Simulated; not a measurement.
Geometry relaxation of HfTe₂ (part 1 of 2)

System: HfTe₂ (P-3m1, 3 atoms in the cell).
Method: DFT PBEsol, scalar-relativistic, plane waves, PAW, no spin polarisation.

The structure was made by swapping elements on the sites of another compound; it need not be a known phase. It belongs to a series of runs on one base structure; here: S -> Te, Zr -> Hf on all its sites, cell and atoms relaxed.

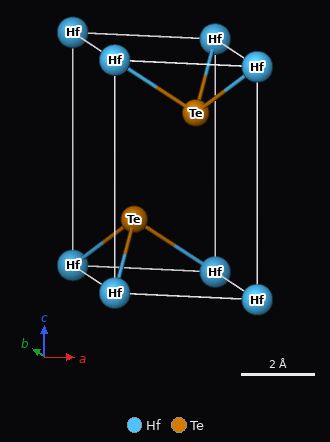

Fig. 1: The input geometry (ball-and-stick view of the cell of the calculation, seen at an oblique angle). An atom can appear more than once, as a periodic image. Near neighbours in the periodic cell (some may lie outside the picture): Hf has 6 Te at 2.84 Å; Te has 3 Hf at 2.84 Å.

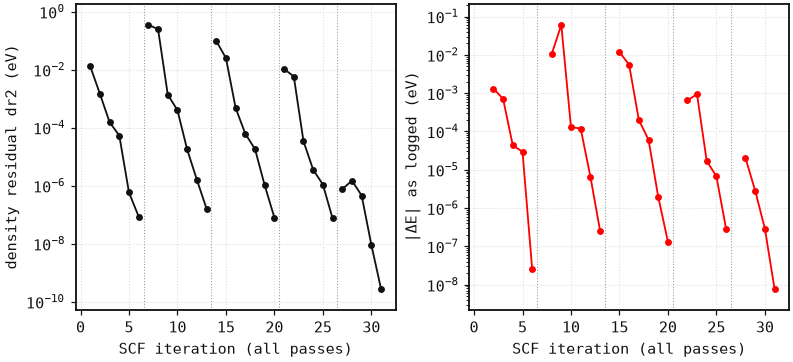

Fig. 2: Convergence of the self-consistent field: density residual dr2 and size of the energy change against the SCF iteration. The dotted lines part the SCF passes of the relaxation: geometry steps, rejected trials and re-solves on a re-selected basis. The 5 passes take 5 to 7 iterations each, 31 in all.

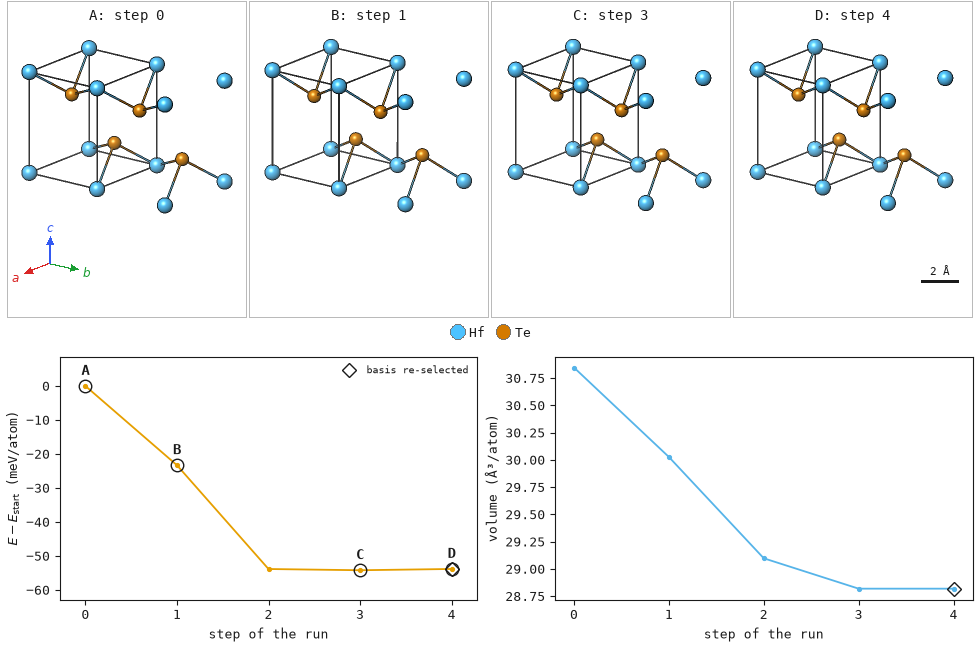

Fig. 3: Frames of the relaxation (ball-and-stick view of the cell of the calculation, repeated 1 × 2 × 1, seen at an oblique angle) above the curves, on which the letters mark them (the first geometry is step 0 here and step 1 in the log).

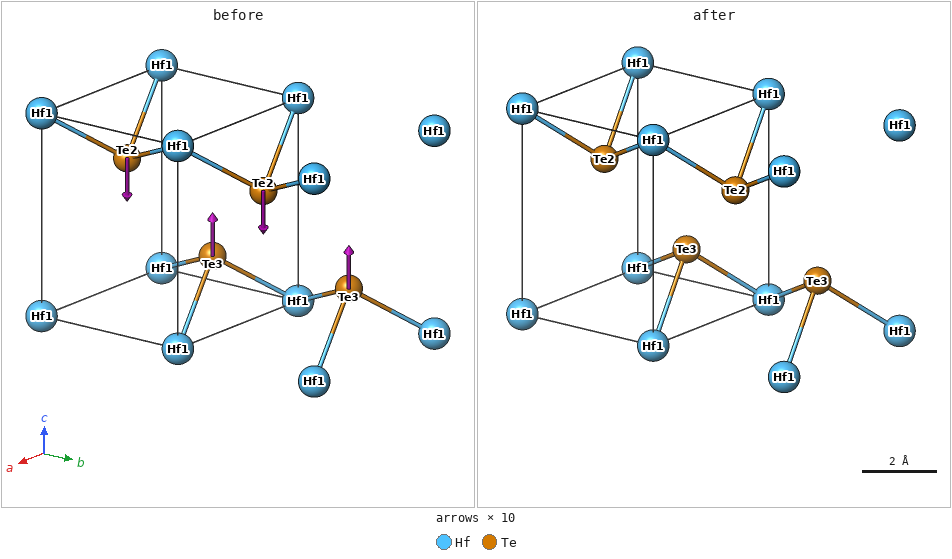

Fig. 4: Before (left) and after (right) the relaxation, at one scale (ball-and-stick view of the cell of the calculation, repeated 1 × 2 × 1, seen at an oblique angle). The pink arrows give the displacements (without the part carried along by the change of the cell), magnified 10 times. The energy falls by 54.2 meV per atom in 3 geometry steps. Largest force component: 0.85 eV/Å at the start, 0.00023 eV/Å at the end. Pressure: 1.14 GPa at the start and 0.07 GPa at the end. The largest moves relative to the cell, 0.14 Å, are those of Te2 and Te3. Hf stays in place. Cell: a = b 4.038 → 3.877 Å (−4.0 %), c 6.553 → 6.641 Å (+1.3 %). Volume −6.6 %. Among the contacts that change: Hf1–Te2 2.838 → 2.861 Å. Among the angles that change: Te2–Hf1–Te2 90.7° → 85.3°, Hf1–Te3–Hf1 90.7° → 85.3°, Te2–Hf1–Te3 89.3° → 94.7°. The space group stays P-3m1 (No. 164). A last SCF at the same geometry on a re-selected plane-wave basis shifts the energy by +0.4 meV per atom. (Atoms are counted from 1 in the order of the input.)

The input and output of the run follow.

## Input file
```yaml
crystal:
  lattice:
    - [4.038075521, 0.0, 0.0]
    - [-2.0190377605, 3.4970759836, 0.0]
    - [0.0, 0.0, 6.5532800454]
  atoms:
    - { symbol: Hf, position: [0.0, 0.0, 0.0] }
    - { symbol: Te, position: [0.6666666667, 0.3333333333, 0.7531560895] }
    - { symbol: Te, position: [0.3333333333, 0.6666666667, 0.2468439105] }
basis:
  ecutwfc: 420
kpoints:
  mp_grid: { grid: [6, 6, 4] }
hamiltonian:
  xc: pbesol
scf:
  occupations: { method: gaussian, width: 0.1 }
output:
  forces: true
  stress: true
  eigenvalues: true
relax:
  adjacent_minimum: "off"
  f_tol: 0.05
  max_steps: 60
  cell: { stress_tol: 0.5 }
```

Launch command:
```bash
dft run input.yaml --threads 1 --pin off --max-ram 2560MiB --backend cpu --events-out ev --progress --plain --runs-dir out
```

## What the program printed
```
Engine: dft, x86_64-unknown-linux-gnu
Pseudopotentials: kind: paw
Pseudopotential: Hf, paw, valence charge 26, recommended cutoff 420 eV (normal), Hf.paw
Pseudopotential: Te, paw, valence charge 16, recommended cutoff 420 eV (normal), Te.paw
Functional definition: PBEsol
  exchange = pbesol_x
  correlation = pbesol_c
Crystal: 3 atoms, lattice volume = 92.542 Å³
Basis set: ecut = 420 eV, 1797 PW (Γ), exchange–correlation on 54×54×90 points (8 copies of the dense FFT grid, shifted against one another)
Bands: 35, of which v1, the nominal top of the filled ones, is band 29 counted from 1 (28 counted from 0)
Symmetry: 12 space group operations
Space group: P-3m1 (ITA 164), of the structure as read, at distance tolerance 4.5e-5 Å
k-points: 24 of 144
Non-local potential: Hf, projectors of the file, l = 0: 3, l = 1: 2, l = 2: 2, l = 3: 3
Non-local potential: Te, projectors of the file, l = 0: 2, l = 1: 2, l = 2: 2, l = 3: 2
PAW form: soft (Blöchl's): semilocal exchange-correlation on the pseudo side does not see the compensation charge
PAW frozen core: Hf, regenerated for the run's functional, and the local potential with it (the file was generated under x = pbe(κ = 0.804, μ = 0.2195149727645171), c = pbe(β = 0.06672455060314922))
PAW frozen core: Te, regenerated for the run's functional, and the local potential with it (the file was generated under x = pbe(κ = 0.804, μ = 0.2195149727645171), c = pbe(β = 0.06672455060314922))
PAW one-centre angular grid: Hf, 590 points (default); XC on 64 Gauss nodes
PAW one-centre angular grid: Te, 590 points (default); XC on 64 Gauss nodes
Initial density: superposition of atomic densities (neutral atoms: chi_scale 0, normalization atom), corrected by the library's trained network
Initial wavefunctions: pseudopotential atomic-orbital guess
Functional: x = pbesol(κ = 0.804, μ = 0.12345679012345678), c = pbesol(β = 0.046)
SCF iter   1: F=—  HF=-29403.313222 eV  |F-HF|=—  |Δ(HF+E_count)|=         —  Δρ=2.76e-3  dr2=1.30e-2  ethr=1.77e-3  ⟨swp⟩=6.0  Hψ=3248  notcnv=0
preconditioner: auto → LDOS  [metal: Δε(μ)=0.078 eV  Ē_g=11.488 eV  σ=0.100 eV  W_gap=0.39  n_scr=22 (ndim 8)  ℏωp=21.1 eV  f_vac=0.083  D(μ)=1.84/eV (n_scr^D=8)  β→1.0]
SCF iter   2: F=—  HF=-29403.311905 eV  |F-HF|=—  |Δ(HF+E_count)|=   1.32e-3  Δρ=1.11e-3  dr2=1.46e-3  ethr=2.25e-5  ⟨swp⟩=2.0  Hψ=1705  notcnv=0  defer=5
SCF iter   3: F=—  HF=-29403.311197 eV  |F-HF|=—  |Δ(HF+E_count)|=   7.09e-4  Δρ=3.21e-4  dr2=1.53e-4  ethr=2.52e-6  ⟨swp⟩=2.0  Hψ=1483  notcnv=0  defer=5
SCF iter   4: F=—  HF=-29403.311153 eV  |F-HF|=—  |Δ(HF+E_count)|=   4.32e-5  Δρ=1.80e-4  dr2=5.33e-5  ethr=2.64e-7  ⟨swp⟩=2.0  Hψ=1505  notcnv=0  defer=5
SCF iter   5: F=—  HF=-29403.311124 eV  |F-HF|=—  |Δ(HF+E_count)|=   2.97e-5  Δρ=2.71e-5  dr2=5.79e-7  ethr=9.19e-8  ⟨swp⟩=2.0  Hψ=1506  notcnv=0  defer=5
SCF iter   6: F=-29403.311124 eV  HF=-29403.311124 eV  |F-HF|=4.70e-8  |Δ(HF+E_count)|=   2.52e-8  Δρ=8.88e-6  dr2=8.51e-8  ethr=1.72e-10  ⟨swp⟩=9.6  Hψ=4029  notcnv=0
SCF 1 converged in 6 iterations: F = -29403.311124 eV  dr2 = 8.51e-8
  greatest PAW one-centre occupation: 0.998 electrons in one spin orbital (limit 2), on the Te atom at site 2 (counted from 0), in its partial waves of l = 2
relax step   1: F+E_penalty+E_count = -29403.31112363 eV  Δ(F+E_penalty+E_count) = +0.000e0 eV  max|allowed force component| = 8.476e-1 eV/Å  Δτ_max = 0.0000 Å  P = +1.140 GPa  Ω = 92.542 Å³  (6 SCF iters, dr2 threshold 1.00e-7 eV, accepted)
Crystal: 3 atoms, lattice volume = 90.082 Å³
Basis set: ecut = 420 eV, 1763 PW (Γ), exchange–correlation on 54×54×90 points (8 copies of the dense FFT grid, shifted against one another)
Initial density: handed on by an earlier stage of this run
Initial wavefunctions: those handed on with the density
iter 1 solved again at ethr=5.92e-4 eV; its pass at ethr=3.10e-3 eV (dr2=3.43e-1 eV) is discarded
SCF iter   1: F=—  HF=-29403.452038 eV  |F-HF|=—  |Δ(HF+E_count)|=         —  Δρ=1.24e-2  dr2=3.49e-1  ethr=5.92e-4  ⟨swp⟩=1.0  Hψ=4640  notcnv=0
preconditioner: auto → LDOS  [metal: Δε(μ)=0.003 eV  Ē_g=11.395 eV  σ=0.100 eV  W_gap=0.01  n_scr=22 (ndim 8)  ℏωp=21.4 eV  f_vac=0.023  D(μ)=1.59/eV (n_scr^D=2)  β→1.0]
SCF iter   2: F=—  HF=-29403.441854 eV  |F-HF|=—  |Δ(HF+E_count)|=   1.02e-2  Δρ=1.11e-2  dr2=2.47e-1  ethr=5.92e-4  ⟨swp⟩=3.2  Hψ=1780  notcnv=0
SCF iter   3: F=—  HF=-29403.381299 eV  |F-HF|=—  |Δ(HF+E_count)|=   6.06e-2  Δρ=1.21e-3  dr2=1.37e-3  ethr=4.26e-4  ⟨swp⟩=2.8  Hψ=1709  notcnv=0  defer=1
SCF iter   4: F=—  HF=-29403.381168 eV  |F-HF|=—  |Δ(HF+E_count)|=   1.30e-4  Δρ=5.17e-4  dr2=3.97e-4  ethr=2.37e-6  ⟨swp⟩=2.0  Hψ=1556  notcnv=0  defer=1
SCF iter   5: F=—  HF=-29403.381049 eV  |F-HF|=—  |Δ(HF+E_count)|=   1.19e-4  Δρ=1.33e-4  dr2=1.76e-5  ethr=6.85e-7  ⟨swp⟩=2.0  Hψ=1524  notcnv=0  defer=1
SCF iter   6: F=—  HF=-29403.381056 eV  |F-HF|=—  |Δ(HF+E_count)|=   6.67e-6  Δρ=5.31e-5  dr2=1.60e-6  ethr=3.04e-8  ⟨swp⟩=2.0  Hψ=1511  notcnv=0  defer=1
SCF iter   7: F=-29403.381056 eV  HF=-29403.381056 eV  |F-HF|=7.53e-8  |Δ(HF+E_count)|=   2.58e-7  Δρ=1.75e-5  dr2=1.60e-7  ethr=5.17e-10  ⟨swp⟩=7.0  Hψ=3833  notcnv=0
SCF 2 converged in 7 iterations: F = -29403.381056 eV  dr2 = 1.60e-7
  greatest PAW one-centre occupation: 0.998 electrons in one spin orbital (limit 2), on the Hf atom at site 0 (counted from 0), in its partial waves of l = 3
relax step   2: F+E_penalty+E_count = -29403.38105650 eV  Δ(F+E_penalty+E_count) = -6.993e-2 eV  max|allowed force component| = 7.915e-1 eV/Å  Δτ_max = 0.1947 Å  P = -4.179 GPa  Ω = 90.082 Å³  energy of the carried Pulay correction = +4.851e-4 eV  (7 SCF iters, dr2 threshold 3.00e-7 eV, accepted)
Crystal: 3 atoms, lattice volume = 87.294 Å³
Basis set: ecut = 420 eV, 1715 PW (Γ), exchange–correlation on 54×54×90 points (8 copies of the dense FFT grid, shifted against one another)
iter 1 solved again at ethr=1.68e-4 eV; its pass at ethr=3.10e-3 eV (dr2=9.72e-2 eV) is discarded
SCF iter   1: F=—  HF=-29403.490121 eV  |F-HF|=—  |Δ(HF+E_count)|=         —  Δρ=5.76e-3  dr2=9.71e-2  ethr=1.68e-4  ⟨swp⟩=1.0  Hψ=4472  notcnv=0
preconditioner: auto → LDOS  [metal: Δε(μ)=0.021 eV  Ē_g=11.532 eV  σ=0.100 eV  W_gap=0.12  n_scr=22 (ndim 8)  ℏωp=21.8 eV  f_vac=0.030  D(μ)=1.61/eV (n_scr^D=2)  β→1.0]
SCF iter   2: F=—  HF=-29403.478366 eV  |F-HF|=—  |Δ(HF+E_count)|=   1.18e-2  Δρ=3.78e-3  dr2=2.50e-2  ethr=1.67e-4  ⟨swp⟩=2.1  Hψ=1194  notcnv=0
SCF iter   3: F=—  HF=-29403.472879 eV  |F-HF|=—  |Δ(HF+E_count)|=   5.49e-3  Δρ=6.46e-4  dr2=4.74e-4  ethr=4.30e-5  ⟨swp⟩=2.7  Hψ=1473  notcnv=0
SCF iter   4: F=—  HF=-29403.472681 eV  |F-HF|=—  |Δ(HF+E_count)|=   1.99e-4  Δρ=3.27e-4  dr2=6.13e-5  ethr=8.17e-7  ⟨swp⟩=2.0  Hψ=1541  notcnv=0
SCF iter   5: F=—  HF=-29403.472620 eV  |F-HF|=—  |Δ(HF+E_count)|=   6.08e-5  Δρ=1.13e-4  dr2=1.81e-5  ethr=1.06e-7  ⟨swp⟩=2.0  Hψ=1419  notcnv=0
SCF iter   6: F=—  HF=-29403.472618 eV  |F-HF|=—  |Δ(HF+E_count)|=   1.96e-6  Δρ=3.39e-5  dr2=1.02e-6  ethr=3.11e-8  ⟨swp⟩=2.0  Hψ=1457  notcnv=0
SCF iter   7: F=-29403.472618 eV  HF=-29403.472618 eV  |F-HF|=5.69e-9  |Δ(HF+E_count)|=   1.33e-7  Δρ=9.95e-6  dr2=7.84e-8  ethr=5.17e-10  ⟨swp⟩=6.8  Hψ=3879  notcnv=0
SCF 3 converged in 7 iterations: F = -29403.472618 eV  dr2 = 7.84e-8
```

Run time: the PBEsol cell relaxation behind this (3 atoms in its input) took 35 s of wall time on one thread of Intel Xeon Platinum 8175M (Skylake/Cascade Lake), with a peak memory of 0.47 GiB. The host was shared, so the time is rough. The program was a development build.
